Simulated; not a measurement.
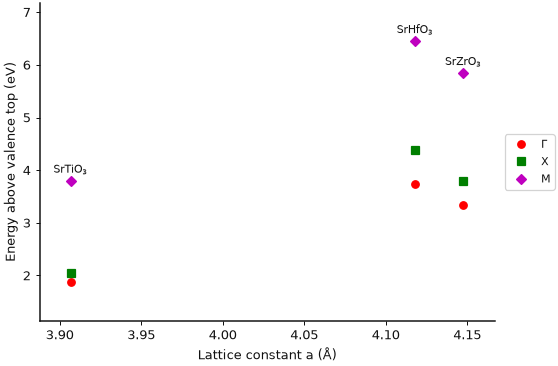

Lowest conduction level at each named k point, counted from the valence-band top at R, for three cubic perovskite-type crystals against the lattice constant, each in a cell relaxed with r2SCAN. All by the program with PBE, with spin-orbit coupling, no moments; potentials: built-in PAW set.

How does the value at Γ change from Ti to Hf?

Answer. SrTiO₃ 1.87, SrZrO₃ 3.34 and SrHfO₃ 3.73 eV: it rises at each step to the heavier element.

| compound | a (Å) | k mesh | Γ (eV) | X (eV) | M (eV) |
| --- | --- | --- | --- | --- | --- |
| SrTiO₃ | 3.907 | 6×6×6 | 1.87 | 2.04 | 3.79 |
| SrHfO₃ | 4.118 | 6×6×6 | 3.73 | 4.38 | 6.44 |
| SrZrO₃ | 4.148 | 6×6×6 | 3.34 | 3.79 | 5.85 |

LDA, GGA and most meta-GGA functionals understate gaps. SrTiO₃: the cell comes from a database of computed structures, and whether it is the stable form of this composition wasn't checked. SrHfO₃: SrHfO3 is cubic only at high temperature; at room temperature it is distorted. SrZrO₃: SrZrO3 is cubic only at high temperature; at room temperature it is distorted.

Time and hardware: of two of the runs behind this (inputs of 5 atoms), the shorter took 5 s of wall time and the longer 24 s, on 2 to 4 threads of AMD EPYC 7R13 (Zen 3) or Arm Neoverse V1, plus one NVIDIA H100 GPU for one of the runs. The hosts were shared, and the program was a development build.
